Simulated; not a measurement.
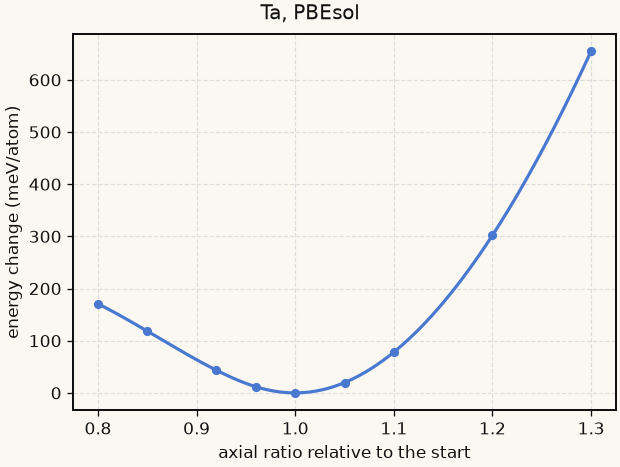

The plot gives the computed energy change against relative axial ratio for Ta, space group P6_3/mmc (No. 194).

Starting cell:
```xyz
2
Lattice="2.8669 0.0000 0.0000 -1.4335 2.4828 0.0000 0.0000 0.0000 5.0914" Properties=species:S:1:pos:R:3 pbc="T T T"
Ta    1.4335    0.8276    3.8186
Ta    0.0000    1.6552    1.2729
```

Method: deformation of a crystal at fixed volume, lengths along the axis scaled against those across it, fractional coordinates fixed, by plane-wave density functional theory with PAW datasets, free energies less that of the undisturbed cell, pressure positive in compression; scalar-relativistic. Level: PBEsol, no spin polarisation.

wave cutoff 420 eV; k mesh 24×24×14; occupations Gaussian; smearing width 0.15 eV; k shift (0, 0, 0) (mesh steps); start relaxed; path axial; axis direction (0, 0, 1) (Cartesian unit vector).

From this curve and the settings, what does the calculation give for the pressure at the same points?

The pressure goes from 1.6 GPa at relative axial ratio 0.80 to 16.7 GPa at 1.30, not monotonically, with a low of −0.3 GPa at 0.96, and changes sign near 0.90 and 1.00.

| axial ratio relative to the start | pressure (GPa) |
| --- | --- |
| 0.80 | 1.6 |
| 0.85 | 0.4 |
| 0.92 | −0.2 |
| 0.96 | −0.3 |
| 1.00 | 0.0 |
| 1.05 | 0.8 |
| 1.10 | 2.4 |
| 1.20 | 8.0 |
| 1.30 | 16.7 |

Limits of the calculation: the atomic fractions, and in a volume scan the shape, are frozen while scaling, which makes layered, chain and framework solids too stiff.

Timing: 9 of the runs behind this (PBEsol single point; inputs of 2 atoms) took 13 to 21 s of wall time each (median 14 s), on one thread of Arm Neoverse V1. Launch command: `dft run input.yaml --threads 1 --pin off --max-ram 2560MiB --backend cpu --events-out ev --progress --plain --runs-dir out`. The hosts were shared, so the times are rough. The program was a development build.
